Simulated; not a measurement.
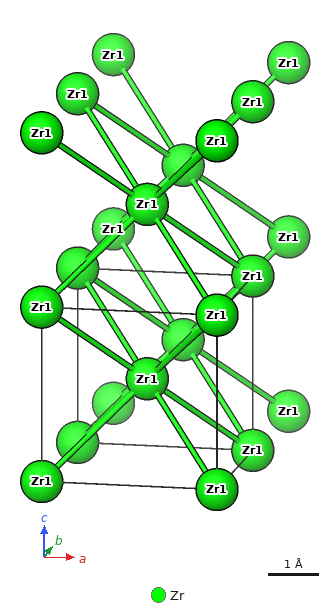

Reference structure: a symmetric starting cell of Zr. Style: ball-and-stick. Shown: the conventional cell (2 times the calculation's cell), repeated 1 × 2 × 2 with one cell outlined, slightly off an axis. Lengths and directions refer to the drawn axes.

Theory: DFT PBE, scalar-relativistic, plane waves, PAW. (plane-wave cutoff 420 eV; k-point mesh 16 × 16 × 16; occupations gaussian; smearing width 0.1 eV; no spin polarisation)

Change: All lengths are scaled by +1.4 % (volume +4.3 %), the atoms keeping their fractional coordinates. No relaxation follows. The starting cell wasn't computed here and needn't be at equilibrium, so the pressure needn't be due to the change alone.

**What does the calculation give for the changed structure?**

The pressure is −6.2 GPa (not all of it need come from the change, since the unchanged cell can be under pressure at this level too). All forces vanish by symmetry. Some distances before and after: Zr–Zr 3.135 → 3.180 Å. The space group stays Im-3m (No. 229).

Drawn alike, the variant:

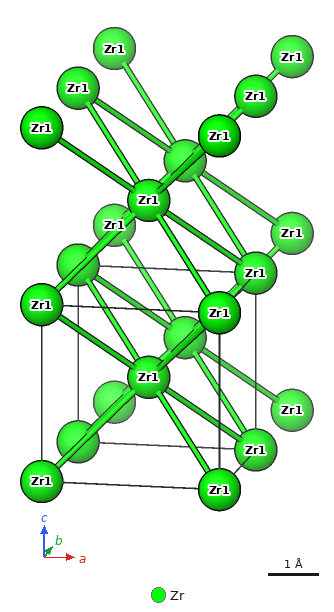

Timing: the PBE single point behind this needed 1.6 s of wall time on one thread (processor not recorded). The program was a development build.
